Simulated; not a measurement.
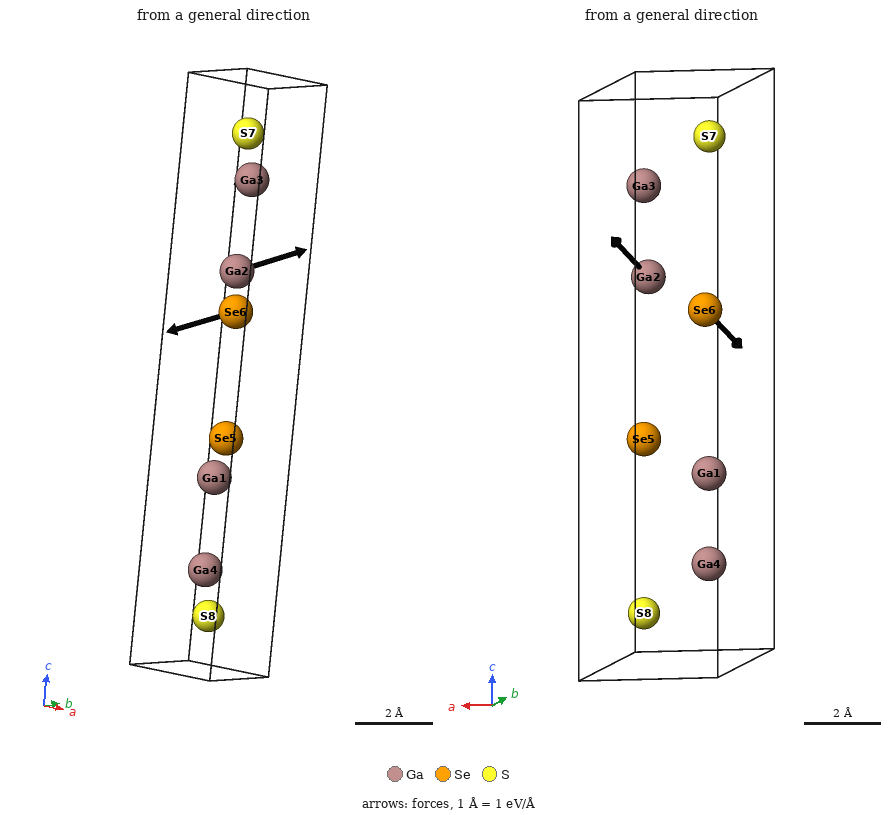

This spheres-only model is shown from two general directions. One simulation cell is outlined, and atoms on its boundary appear in each equivalent place. The arrows are the computed forces on the atoms.

System: Ga2SeS. All computed values are from the program, DFT PBE+D3(BJ), scalar-relativistic, plane waves, PAW. Settings: an energy cutoff of 420 eV, a 12×12×2 k-point grid, Gaussian smearing of 0.05 eV, no spin polarisation.

Could this be the end point of a relaxation?

No. The atoms still feel forces of up to about 1.5 eV/Å, far above a usual threshold of 0.01 to 0.03 eV/Å.

Which atom has the biggest force on it?

Ga2 and Se6, about 1.5 eV/Å.

The initial geometry was a structure listed in the Materials Project. The cell was then strained or its atoms displaced on purpose. It was run through an electronic-structure code as a DFT input.

Run time: the PBE+D3(BJ) single point behind this (8 atoms in its input) needed 99 s on 2 threads of Arm Neoverse V1, with a peak memory of 1.2 GiB. The host was shared with other jobs. The program was a development build.
